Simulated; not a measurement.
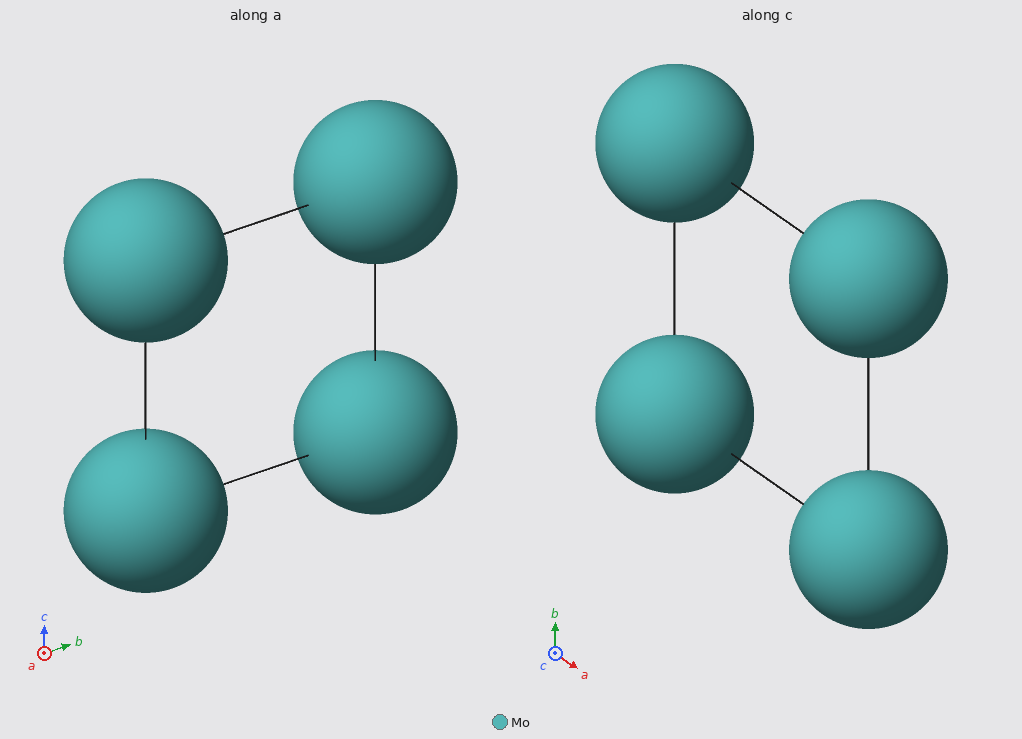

The crystal in a spheres-only representation, seen along the a axis and along the c axis. The parallelepiped is the simulation cell.

Input used:
```yaml
crystal:
  lattice:
    - [2.7704872835, 0.0, 0.0]
    - [-1.3852436417, 2.3993123684, 0.0]
    - [1.3852436417, 0.7997707895, 2.342005359]
  atoms:
    - { symbol: Mo, position: [0.0, 0.0, 0.0] }
basis:
  ecutwfc: 420
kpoints:
  mp_grid: { grid: [15, 15, 15] }
hamiltonian:
  xc: pbesol
scf:
  occupations: { method: gaussian, width: 0.1 }
output:
  forces: true
  stress: true
  eigenvalues: true
```

The calculation used DFT PBEsol, scalar-relativistic, plane waves, PAW, with E_cut = 420 eV, a 15×15×15 k-point grid, Gaussian smearing of 0.1 eV, no spin polarisation.

### What is the electronic character?

A metal: bands cross the Fermi level.

### Which way would the volume go on relaxing?

The computed pressure is 0.1 GPa, close to zero.

The model was built from a measured structure from the Crystallography Open Database. The cell was then strained or its atoms displaced on purpose. It was run through an electronic-structure code as a DFT input.

The PBEsol single point behind this took 3.4 s of wall time on one thread (processor not recorded). The program was a development build.
